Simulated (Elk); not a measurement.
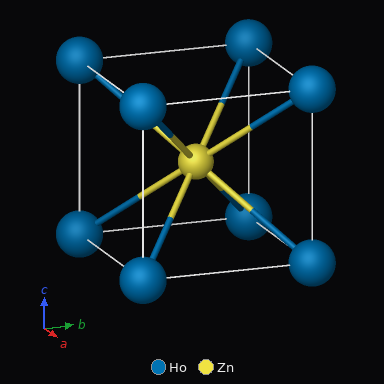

Ball-and-stick representation of a periodic structure, projected slightly off an axis. The conventional unit cell is drawn as a box.

Edges and angles: a = 3.563 Å, b = 3.563 Å, c = 3.563 Å, α = 90.00°, β = 90.00°, γ = 90.00°.

Bond cut-offs: Ho–Zn up to 3.46 Å (cut-off distances).

> Which compound is drawn?

HoZn. The cell holds 1 Ho, 1 Zn, counting shared atoms by their share.

> Identify the structure type.

Caesium chloride (CsCl, B2) type.

> What does the coordination shell of Zn look like?

Eight Ho in a cubic arrangement at about 3.1 Å.

> In how many dimensions do the bonds extend?

The bonds build a three-dimensional framework.

The structure comes from a structure listed in the Materials Project. The cell was then strained or its atoms displaced on purpose. It went into a calculation with Elk.

The Elk run behind this (2 atoms in its input) needed 3.4 min of wall time on one thread (processor not recorded).
